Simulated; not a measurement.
## Mending a single-point calculation on Ti

System: Ti (P6₃/mmc, 2 atoms in the cell).
Method of the first run: DFT, scan0x, plane waves, PAW.

The structure derives from an entry of the Crystallography Open Database. Text and figures count atoms from 1; the logs count them from 0 in places.

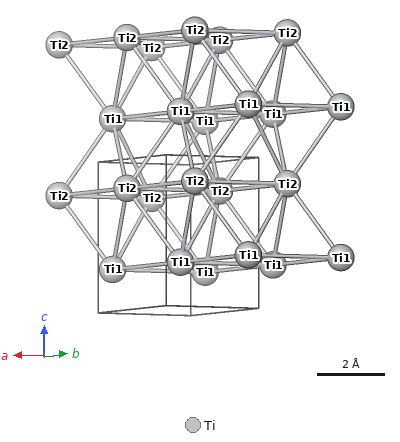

Fig. 1: The structure (ball-and-stick view of the cell of the calculation, repeated 2 × 3 × 2, seen at an oblique angle; atoms are numbered from 1 in the order of the input). Near neighbours in the crystal (not all of them lie inside the picture): Ti has 12 Ti at 2.84 to 2.90 Å.

Input file, the first run:
```yaml
crystal:
  lattice:
    - [2.9004352002, 0.0, 0.0]
    - [-1.4502176001, 2.5118505654, 0.0]
    - [0.0, 0.0, 4.590990447]
  atoms:
    - { symbol: Ti, position: [0.3333333333, 0.6666666667, 0.25] }
    - { symbol: Ti, position: [0.6666666667, 0.3333333333, 0.75] }
basis:
  ecutwfc: 420
kpoints:
  mp_grid: { grid: [12, 12, 8] }
hamiltonian:
  xc: scan0x
scf:
  occupations: { method: gaussian, width: 0.1 }
  max_iter: 100
output:
  forces: true
  eigenvalues: true
  stress: true
```

Command:
```bash
dft run input.yaml --threads 1 --pin off --max-ram 2560MiB --backend cpu --events-out ev --progress --plain --runs-dir out
```

Hardware: 1 thread of Arm Neoverse V1, 112 GiB of memory available, shared host.

Output (the first run):
```
Error: YAML parse error: error: line 14 column 7: hamiltonian.xc: unknown variant `scan0x`, expected one of `lda`, `lda-pw`, `pw92`, `pbe`, `pbesol`, `rpbe`, `revpbe`, `blyp`, `pbe0`, `revpbe0`, `b3lyp`, `b3lyp5`, `hse06`, `wpbeh`, `hiss`, `lc_wpbe`, `cam_b3lyp`, `hf`, `r2scan`, `r2scanh`, `r2scan0`, `r2scan50`
  --> <input>:14:7
   |
12 |   mp_grid: { grid: [12, 12, 8] }
13 | hamiltonian:
14 |   xc: scan0x
   |       ^ hamiltonian.xc: unknown variant `scan0x`, expected one of `lda`, `lda-pw`, `pw92`, `pbe`, `pbesol`, `rpbe`, `revpbe`, `blyp`, `pbe0`, `revpbe0`, `b3lyp`, `b3lyp5`, `hse06`, `wpbeh`, `hiss`, `lc_wpbe`, `cam_b3lyp`, `hf`, `r2scan`, `r2scanh`, `r2scan0`, `r2scan50`
15 | scf:
16 |   occupations: { method: gaussian, width: 0.1 }
   |
```

Question: Diagnose this run and give a change of the input that cures it.

Answer: This input holds a deliberate fault: an unknown functional (`hamiltonian.xc`). The program refused the input: “YAML parse error: error: line 14 column 7: hamiltonian.xc: unknown variant `scan0x`, expected one of `lda`, `lda-pw`, `pw92`, `pbe`, `pbesol`, `rpbe`, `revpbe`, `blyp`, `pbe0`, `revpbe0`, `b3lyp`, `b3lyp5`, `hse06`, `wpbeh`, `hiss`, `lc_wpbe`, `cam_b3lyp`, `hf`, `r2scan`, `r2scanh`, `r2scan0`, `r2scan50` …”

A run of the same system that converges differs from this input as follows (lines with − go, lines with + come):
```diff
-  xc: scan0x
+  xc: pbesol
-  max_iter: 100
```

Output, shortened to warnings, some set-up lines, iterations and results (the second run):
```
Basis set: ecut = 420 eV, 627 PW (Γ), exchange–correlation on 40×40×64 points (8 copies of the dense FFT grid, shifted against one another)
Symmetry: 24 space group operations
k-points: 95 of 1152
Initial density: superposition of atomic densities (neutral atoms: chi_scale 0, normalization atom), corrected by the library's trained network
[...]
SCF iter   1: F=—  HF=-4947.803944 eV  |F-HF|=—  |Δ(HF+E_count)|=         —  Δρ=8.42e-3  dr2=1.81e-2  ethr=1.77e-3  ⟨swp⟩=3.7  Hψ=6085  notcnv=0
SCF iter   2: F=—  HF=-4947.798623 eV  |F-HF|=—  |Δ(HF+E_count)|=   5.32e-3  Δρ=3.76e-3  dr2=3.75e-3  ethr=7.53e-5  ⟨swp⟩=2.2  Hψ=2724  notcnv=0  defer=5
SCF iter   3: F=—  HF=-4947.797556 eV  |F-HF|=—  |Δ(HF+E_count)|=   1.07e-3  Δρ=3.49e-4  dr2=1.26e-5  ethr=1.56e-5  ⟨swp⟩=2.9  Hψ=2705  notcnv=0  defer=5
SCF iter   4: F=—  HF=-4947.797534 eV  |F-HF|=—  |Δ(HF+E_count)|=   2.25e-5  Δρ=4.15e-5  dr2=1.83e-7  ethr=5.26e-8  ⟨swp⟩=2.0  Hψ=2490  notcnv=0  defer=5
SCF iter   5: F=-4947.797534 eV  HF=-4947.797534 eV  |F-HF|=1.54e-8  |Δ(HF+E_count)|=   3.03e-7  Δρ=9.84e-6  dr2=1.88e-8  ethr=7.63e-10  ⟨swp⟩=2.8  Hψ=2732  notcnv=0  defer=5
SCF iter   6: F=-4947.797534 eV  HF=-4947.797534 eV  |F-HF|=2.52e-10  |Δ(HF+E_count)|=   8.74e-9  Δρ=1.20e-6  dr2=3.72e-10  ethr=7.83e-11  ⟨swp⟩=1.6  Hψ=4687  notcnv=0
SCF 1 converged in 6 iterations: F = -4947.797534 eV  dr2 = 3.72e-10
SCF converged after 6 iterations
Free energy (F): -4947.797534 eV
Harris-Foulkes:  -4947.797534 eV  (|F-HF|=2.52e-10)
Internal energy: -4947.787412 eV  (E = F + TS)
E sigma→0 (E₀):  -4947.792473 eV
Entropy (-TS):   -0.010122 eV (-5.061 meV/atom)
Fermi energy:    13.872912 eV
--- Per-component energies (eV) ---
  E_band       = -300.155259
  E_kinetic    = 546.103580
  E_local      = -1584.723900  (includes V_loc(G=0)·N_el)
  E_nonlocal   = 18.759561
  E_hartree    = 652.290424
  E_xc         = -193.882290
  E_vxc        = -243.650328  (∫ρ·V_xc dr)
  E_paw        = -2045.105515  (= ΣΔE_a)
  E_vpaw       = -341.224317  (= ΣTr[D̂ρ^β])
  E_aug_tail   = 0.000211  (compensation charges beyond the density's cutoff)
  E_ewald      = -2341.508253
  E_core_change = 0.278769  (= ΣΔE_core)
  E_smearing   = -0.010122  (= −TS)
  E_closure    = -0.000000  (closes the sum)
  Σ components = -4947.797534   (vs F -4947.797534, Δ=0.00e0)
--- Forces (eV/Å), atoms counted from 1 ---
  atom   1  Ti     0.00000000    -0.00000000     0.00000000
  atom   2  Ti     0.00000000     0.00000000     0.00000000
  max |Σ_I F_I| component: 3.70e-17 eV/Å
--- Stress (GPa, compression-positive) ---
       -0.030243       0.000000       0.000000
        0.000000      -0.030243       0.000000
        0.000000       0.000000       0.187124
  P = ⅓ Tr σ = 0.0422 GPa (0.422 kbar)
```

The two runs side by side:

| quantity | the first run | the second run |
| --- | --- | --- |
| outcome | refused | converged |
| free energy per atom (eV) | – | −2473.8988 |
| gap on the mesh (eV) | – | 0.00 |
| pressure (GPa) | – | 0.04 |
| volume per atom (Å³) | – | 16.72 |
| largest force (eV/Å) | – | 0.000 |
| SCF iterations | – | 6 |
| irreducible k-points | – | 95 |
| plane waves at Γ | – | 627 |
